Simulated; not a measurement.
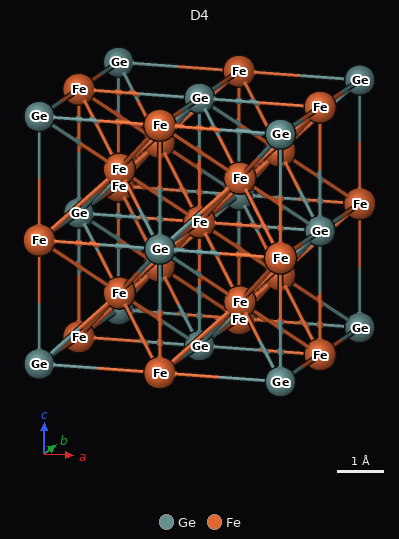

Solid Fe₃Ge (set up in Fm-3m), relaxed (cell and atoms) with several dispersion corrections. The picture shows the result with D4. A ball-and-stick model of the conventional cell (4 times the calculation's cell), seen slightly off an axis. Lengths and directions refer to the drawn axes.

Computed with an electronic-structure code: PBEsol, built-in PAW. Set-up: plane-wave cutoff 420 eV; k-point mesh 8 × 8 × 8; occupations fermi-dirac; smearing width 0.05 eV; collinear spin; cell and atoms relaxed; force threshold 0.01 eV/Å.

```
dispersion correction  volume (Å³/atom)  a (Å)
                   D4            11.002  5.604
           D3(BJ)-ATM                 ?      ?
               D3(BJ)            10.888  5.585
                 none            11.154  5.630
```

Q: Estimate the missing row from the others, and compare with the calculation.

A: With D3(BJ)-ATM the volume falls between D3(BJ) (10.888) and D4 (11.002). The calculation gives 10.946 Å³/atom (a = 5.595 Å). In order of volume: D3(BJ) < D3(BJ)-ATM < D4 < none; the spread is 2.4 %.

Run times: 4 timed runs behind this (inputs of 4 atoms) took 26 to 28 s of wall time each, on 2 threads of Intel Xeon Platinum 8259CL (Skylake/Cascade Lake). For example: PBEsol+D3(BJ) cell relaxation, 26 s; PBEsol cell relaxation, 27 s; PBEsol+D4 cell relaxation, 28 s. This isn't a like-for-like benchmark. The hosts were shared, and the program was a development build.
